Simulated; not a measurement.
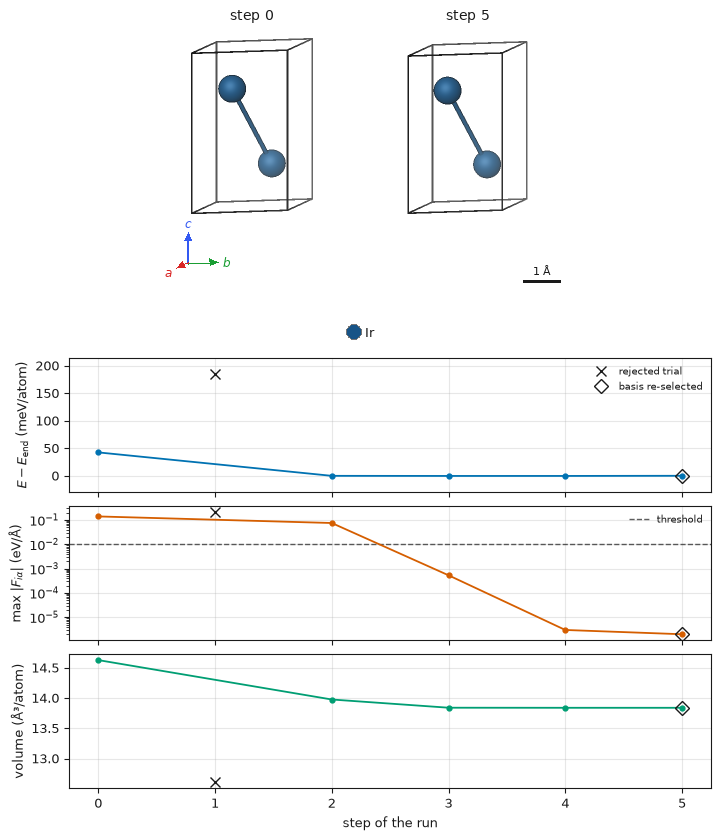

First and last geometry of a relaxation of a crystal of Ir (set up in P-1), with the history of the run. The picture is a ball-and-stick view of the cell of the calculation, seen slightly off an axis.

The run lets cell and atoms move, from this start: all atoms moved at random, sigma 0.02 A a component.

Level of theory: Kohn-Sham DFT of a periodic cell, LDA, built-in PAW.

The input:
```yaml
crystal:
  lattice:
    - [2.75137789, 0.0, 0.0]
    - [-1.37568895, 2.38276315, 0.0]
    - [0.0, 0.0, 4.46229]
  atoms:
    - { symbol: Ir, position: [0.66935147, 0.3368738, 0.74829509] }
    - { symbol: Ir, position: [0.33064853, 0.6631262, 0.25170491] }
hamiltonian:
  xc: lda
  pseudopotentials: { kind: paw }
kpoints:
  mp_grid: { grid: [11, 11, 6] }
scf:
  occupations: { method: fermi_dirac, width: 0.05 }
output:
  forces: true
  stress: true
  eigenvalues: true
relax:
  f_tol: 0.01
  max_steps: 40
  cell: { stress_tol: 0.05, p_target: 2.0 }
```

Launched with:
```bash
dft run input.yaml --threads 2 --pin off --max-ram 5632MiB --backend cpu --events-out ev --progress --plain --runs-dir out
```

Did the run converge, and what did it change?

Answer. It converged. The energy falls by 42.5 meV per atom in 3 accepted moves (5 points after the start). With the target pressure of 2 GPa, the enthalpy E + pV changes by −52.3 meV per atom. The largest force component goes from 0.14 to under 0.0001 eV/Å. The pressure goes from −17.76 to 2.03 GPa. The line search rejected the trial step at point 1 of the run, counted from 0. The SCF was repeated once at an unchanged geometry on a basis and grid sized afresh for the cell, which shifted the energy by 0.3 meV per atom at most. The largest moves relative to the cell, 0.011 Å, are those of Ir atoms. The drawn cell changes as follows: a = b 2.751 → 2.701 Å (−1.8 %), c 4.462 → 4.380 Å (−1.9 %); the volume changes by −5.4 %. Among the contacts that change: Ir–Ir 2.761 → 2.688 Å, Ir–Ir 2.751 → 2.701 Å, Ir–Ir 2.719 → 2.688 Å. The space group (tolerance 0.01 Å) goes from P-1 (No. 2) to P6_3/mmc (No. 194).

Cost: the LDA cell relaxation behind this (2 atoms in its input) took 32 s of wall time on 2 threads of Intel Xeon at 2.7 GHz, with a peak memory of 0.5 GiB. The host was shared with other jobs. The program was a development build.
